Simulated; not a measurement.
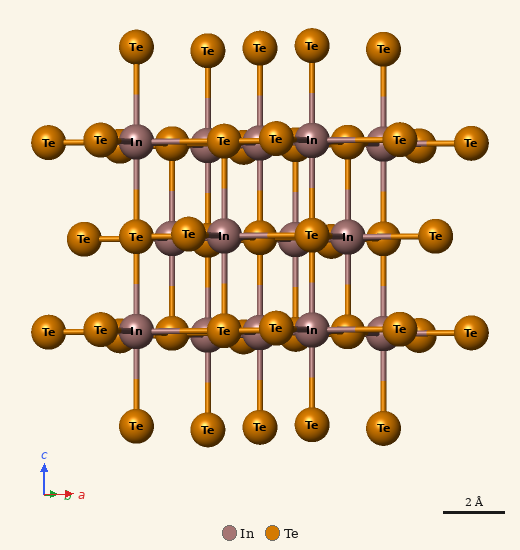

The starting point is a crystal of InTe (set up in Fm-3m). Style: ball-and-stick. Shown: the conventional cell (4 times the calculation's cell), from a free direction. Lengths and directions refer to the drawn axes.

Method: DFT PBE, scalar-relativistic, plane waves, PAW. (plane-wave cutoff 420 eV; k-point mesh 12 × 12 × 12; occupations gaussian; smearing width 0.1 eV; no spin polarisation)

Change: All lengths are scaled by −1.0 % (volume −3.0 %), the atoms keeping their fractional coordinates. No relaxation follows.

Predict the response.

Answer. It costs 3.5 meV per atom. Pressure: 0.0 GPa before, 1.3 GPa after. All forces vanish by symmetry. Near-neighbour distances before and after: In–Te 3.143 → 3.112 Å. The space group stays Fm-3m (No. 225).

Wall times with 2 atoms in the input: PBE single point, 7.3 s; PBE cell relaxation, 29 s. They ran on one thread of Arm Neoverse V1. Each time covers all that its run computed. The hosts were shared, so the times are rough. The program was a development build.
